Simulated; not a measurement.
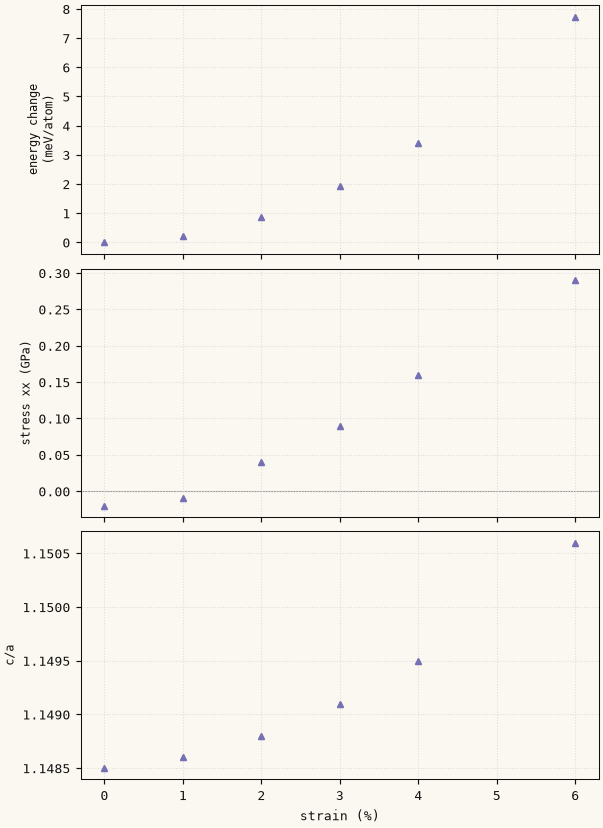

The picture above shows the energy change, stress xx and c/a against strain for TiRh, space group P4/mmm (No. 123).

Cell as given: a = 2.966 Å, b = 2.966 Å, c = 3.407 Å, α = 90.00°, β = 90.00°, γ = 90.00°; 2 atoms.

Calculation: energy, stress and cell of a relaxed crystal along a series of strains, atoms and what the cell freedom names relaxed within the symmetry; stress is positive in compression; plane waves with PAW datasets, Γ-centred k mesh; energies extrapolated to zero smearing. Level: PBE, no spin polarisation.

wave cutoff 420 eV; k mesh 14×14×12; occupations Gaussian; smearing width 0.1 eV; strain kind shear ca; cell freedom cell held, c moved along a by strain times its height.

The numbers behind the figure:

```json
{"strain (%)": "0", "energy change (meV/atom)": "0.00", "stress xx (GPa)": "-0.02", "c/a": "1.1485"}
{"strain (%)": "1", "energy change (meV/atom)": "0.22", "stress xx (GPa)": "-0.01", "c/a": "1.1486"}
{"strain (%)": "2", "energy change (meV/atom)": "0.86", "stress xx (GPa)": "0.04", "c/a": "1.1488"}
{"strain (%)": "3", "energy change (meV/atom)": "1.93", "stress xx (GPa)": "0.09", "c/a": "1.1491"}
{"strain (%)": "4", "energy change (meV/atom)": "3.41", "stress xx (GPa)": "0.16", "c/a": "1.1495"}
{"strain (%)": "6", "energy change (meV/atom)": "7.73", "stress xx (GPa)": "0.29", "c/a": "1.1506"}
```

Run times: 6 timed runs behind this (PBE single point; inputs of 2 atoms) took 5.9 to 15 s of wall time each (median 14 s), on one thread (processor not recorded). Launch command: `dft run input.yaml --threads 1 --pin off --max-ram 1331MiB --backend cpu --events-out ev --progress --plain --runs-dir out`. The program was a development build.
